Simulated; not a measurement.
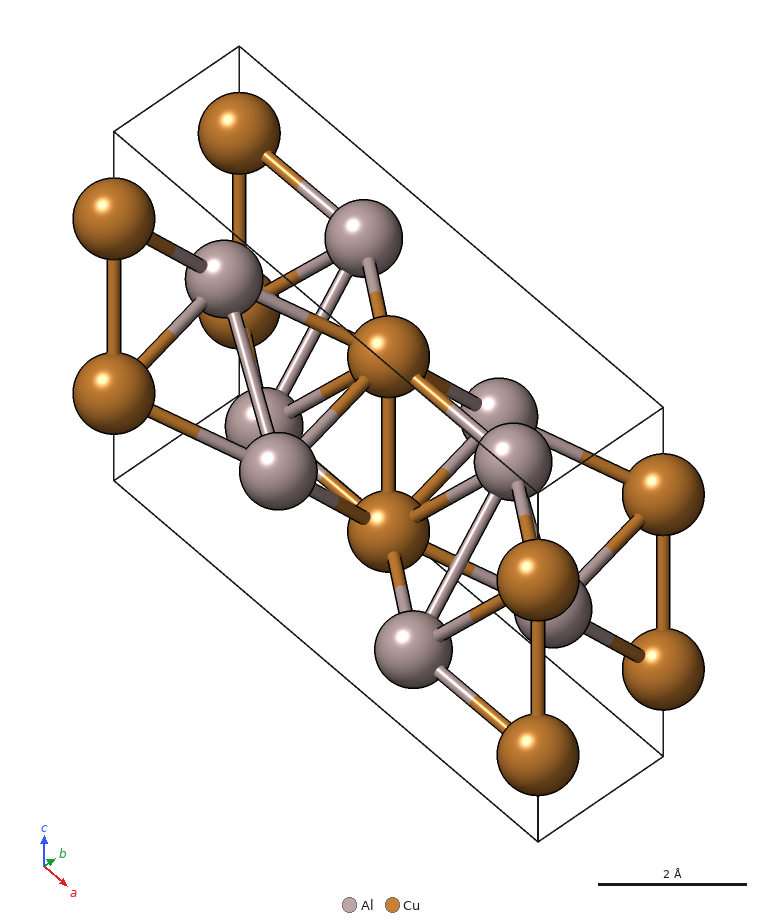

Drawn in the ball-and-stick manner and seen slightly off an axis. The lines enclose the conventional unit cell; boundary atoms appear with their images. Cell: a = 7.583 Å, b = 5.993 Å, c = 4.828 Å, α = 90.00°, β = 127.81°, γ = 90.00°.

What can be read from this drawing?

The solid is Al2Cu. The space group is C2/c (No. 15); the lattice is base-centred monoclinic. The cell holds 12 atoms (8 Al, 4 Cu), Z = 4. Counting atoms within bonding range gives coordination numbers of Al 7 and Cu 10.

Source of the structure: a structure as deposited in the Crystallography Open Database. The cell was then strained or its atoms displaced on purpose. The program was used for an electronic-structure calculation on it.

Timing: the PBEsol single point behind this (6 atoms in its input) took 94 s on one thread of Intel Xeon Platinum 8259CL (Skylake/Cascade Lake), with a peak memory of 1.1 GiB. The host was shared, and the program was a development build.
